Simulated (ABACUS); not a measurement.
## A series of single points on TiPbO3

System: TiPbO3 (5 atoms in the cell).
Method: Kohn-Sham DFT of a periodic cell, PBE, PseudoDojo NC SR 0.4.1 PBE standard, no spin polarisation (ABACUS 3.10.1).

The 7 runs differ only in the geometry, by an even scaling of the cell at fixed fractional positions. The structure derives from a Materials Project entry.

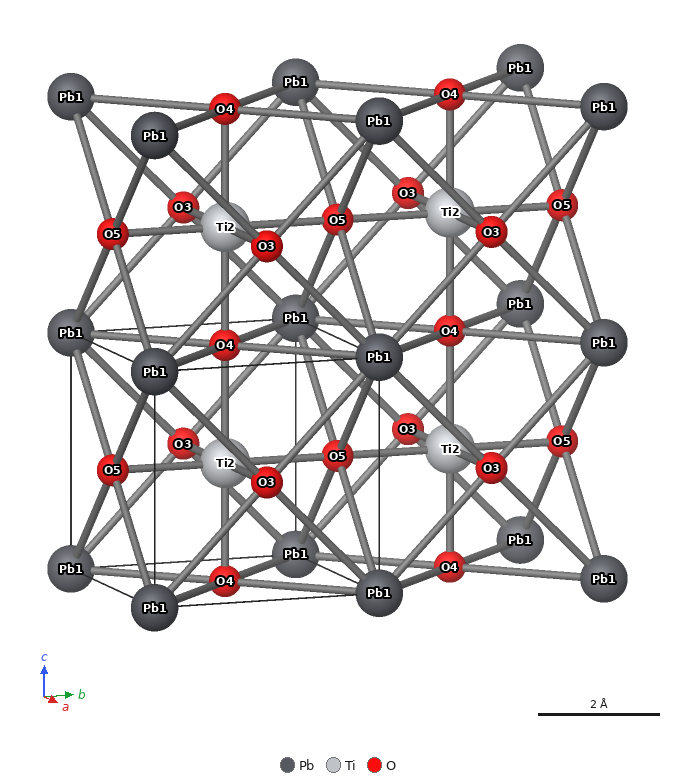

Figure 1. The structure of run 4 (ball-and-stick view of the cell of the calculation, repeated 1 × 2 × 2, seen slightly off an axis; atoms are numbered from 1 in the order of the input).

**Input file of run 4**
```
INPUT_PARAMETERS
suffix              TiPbO3
calculation         scf
basis_type          pw
pseudo_dir          ./
symmetry            1
dft_functional      pbe
ecutwfc             84
pseudo_rcut         10
nspin               1
nbands              27
ks_solver           dav
smearing_method     fd
smearing_sigma      0.00367493
scf_thr             1e-08
scf_nmax            100
mixing_type         broyden
mixing_beta         0.7
cal_force           1
cal_stress          1
kpar                4
```

**File STRU of run 4**
```
ATOMIC_SPECIES
Pb 207.2000 Pb.upf
Ti 47.8670 Ti.upf
O 15.9990 O.upf

LATTICE_CONSTANT
1.8897261246

LATTICE_VECTORS
3.9690490000 0.0000000000 0.0000000000
0.0000000000 3.9690490000 0.0000000000
0.0000000000 0.0000000000 3.9690490000

ATOMIC_POSITIONS
Direct

Pb
0.0
1
0.0000000000 0.0000000000 0.0000000000 1 1 1

Ti
0.0
1
0.5000000000 0.5000000000 0.5000000000 1 1 1

O
0.0
3
0.0000000000 0.5000000000 0.5000000000 1 1 1
0.5000000000 0.5000000000 0.0000000000 1 1 1
0.5000000000 0.0000000000 0.5000000000 1 1 1
```

**File KPT of run 4**
```
K_POINTS
0
Gamma
7 7 7 0 0 0
```

Command:
```bash
OMP_NUM_THREADS=1 mpirun -np 4 abacus > log
```

Run 3 differs from it as follows:
```diff
-3.9690490000 0.0000000000 0.0000000000
-0.0000000000 3.9690490000 0.0000000000
-0.0000000000 0.0000000000 3.9690490000
+3.9424102846 0.0000000000 0.0000000000
+0.0000000000 3.9424102846 0.0000000000
+0.0000000000 0.0000000000 3.9424102846
```

**Results, with one run withheld**

```csv
run,volume per atom (Å³),"free energy per atom, from the lowest run given (meV)",pressure (GPa),gap on the mesh (eV)
1,11.755,24.16,11.53,1.82
2,12.005,9.68,7.03,1.84
3,12.255,?,?,?
4,12.505,0.00,−0.62,1.87
5,12.755,3.48,−3.86,1.88
6,13.005,11.76,−6.76,1.89
7,13.255,24.32,−9.36,1.89
```

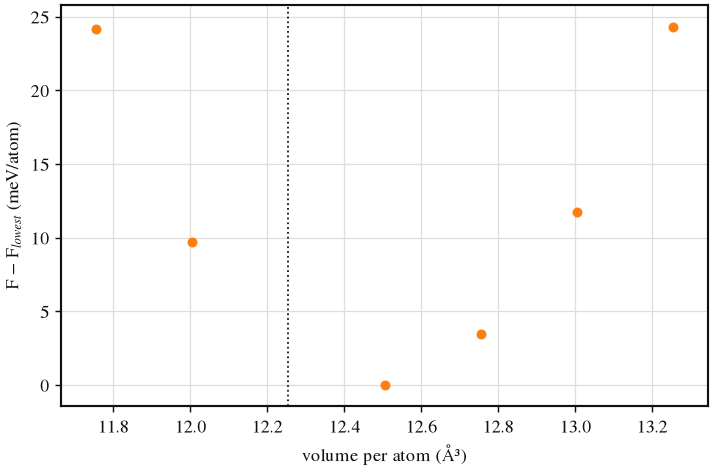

Figure 2. Free energy per atom of the runs given; the dotted line marks run 3.

Fit the runs given and predict run 3.

A cubic polynomial in V^(−2/3) (the Birch–Murnaghan form), fitted to the 6 runs given, misses them by under 0.01 meV per atom. With x = V^(−2/3) − 0.18539 Å⁻², it reads F = 0.10372 − 564.52 x + 4.3815e+05 x² + 5.5552e+05 x³ (meV per atom). At run 3 it gives 1.86 meV per atom, and the run itself gives 1.86. The slope of the fit gives a pressure −dF/dV of 3.03 GPa there, and the run prints 2.99 GPa. The fit has its minimum at 12.463 Å³ per atom, where V d²F/dV² gives 174 GPa: the bulk modulus at this level, since symmetry fixes the shape and the positions. The gap on the mesh goes, without turning, from 1.82 eV in run 1 to 1.89 eV in run 7; run 3 has 1.86 eV. These are gaps of this functional on this mesh, which can miss the band edges; they aren't the measured gap.

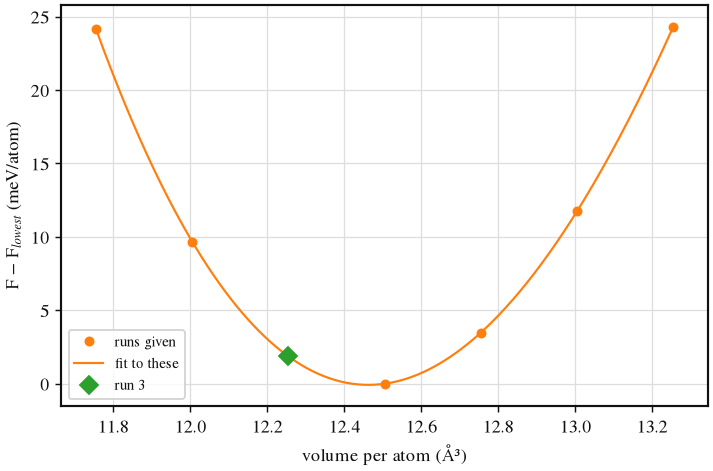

Figure 3. The fit and the withheld run.

**Some lines of the output (run 3)**
```
[...]
 E_Fermi        0.8671249928         11.7978407803
 E_Fermi        0.8613142457         11.7187815101
 E_Fermi        0.8631556328         11.7438348669
 E_Fermi        0.8632080247         11.7445476957
 E_Fermi        0.8632375191         11.7449489873
 E_Fermi        0.8639601635         11.7547810683
 E_Fermi        0.8639507468         11.7546529482
 E_Fermi        0.8639400685         11.7545076624
 E_KS(sigma->0) -359.0607690503      -4885.2723873464
 E_Fermi        0.8639327952         11.7544087044
 final etot is -4885.2723873 eV
 EFERMI = 11.754408704 eV
 TOTAL-PRESSURE: 29.941057 KBAR
 !FINAL_ETOT_IS -4885.2723873470895342 eV
```

Notes: Spin–orbit coupling is left out, which matters for Pb.

Time and hardware: 7 timed runs behind this (PBE equation of state; inputs of 5 atoms) needed 35 to 46 s of wall time each (median 42 s), on 4 MPI ranks of Intel Xeon Platinum 8375C (Ice Lake). The hosts were shared with other jobs, which can slow a run.
